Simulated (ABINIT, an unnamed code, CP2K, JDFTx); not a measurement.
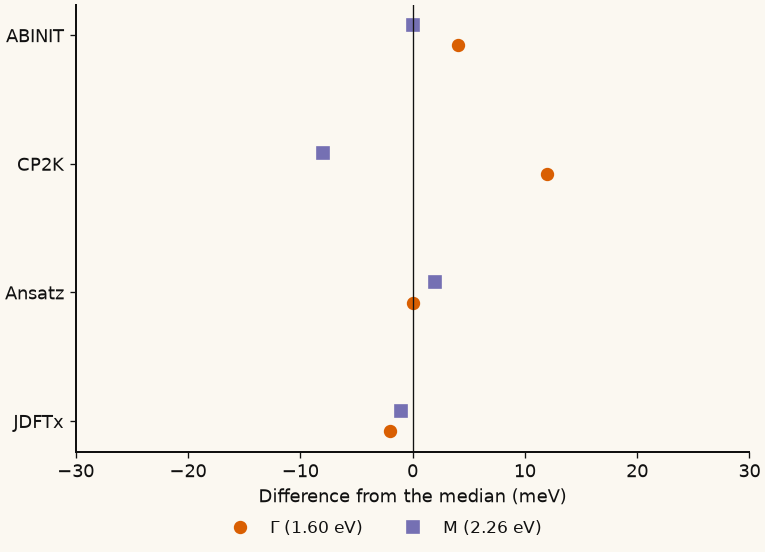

Direct gap at each named k point, for ZrS₂, space group P1 (No. 1), 3 atoms in the cell, atoms moved at random, drawn with an rms of 0.05 Å; a = 3.69 Å, b = 3.69 Å, c = 6.04 Å, α = 90.00°, β = 90.00°, γ = 120.00°. Four programs ran PBE (no spin polarisation, no spin-orbit coupling) on the same cell and 8×8×5 k mesh. The plot shows each result less the median of the plane-wave runs, which the legend gives. In reduced coordinates of the cell that was run, M is (0.5, 0, 0). The smallest gap over all k points computed is less than these values: 0.95 eV in the unnamed code, from the valence top at a point off the named ones to the conduction bottom at a point off the named ones.

Q: How well do the programs agree?

A: The plane-wave programs (unnamed code, JDFTx and ABINIT) agree within 7 meV at these points.

```
program         kind  valence electrons  Γ (eV)  M (eV)
  JDFTx  plane waves                 24   1.597   2.260
 unnamed  plane waves                 24   1.599   2.263
   CP2K  local basis                 24   1.611   2.253
 ABINIT  plane waves                 24   1.603   2.261
```

Settings. PseudoDojo-SR-PBE-0.5-standard, 898 eV cutoff, Fermi-Dirac smearing of 0.05 eV (JDFTx 1.7.0 (patched build)). Unnamed-code PAW, 420 eV cutoff, Fermi-Dirac smearing of 0.05 eV (unnamed code). POTENTIAL_UZH Zr GTH-PBE-q12, S GTH-PBE-q6; TZVP-MOLOPT-PBE-GTH basis, Fermi-Dirac smearing of 0.05 eV (CP2K 2026.2). JTH PAW PBE v2.0, 544 eV cutoff, Fermi-Dirac smearing of 0.05 eV (ABINIT).

LDA, GGA and most meta-GGA functionals understate gaps. The cell is a database's computed one. CP2K: the basis of atomic orbitals isn't converged, which shifts gaps and empty levels.

Wall times with 3 atoms in the input: PBE single point in the unnamed code, 11 s, on one thread of Arm Neoverse V1 or Intel Xeon at 2.3 GHz. Time covers all that its run computed. The hosts were shared with other jobs. The unnamed code was a development build.
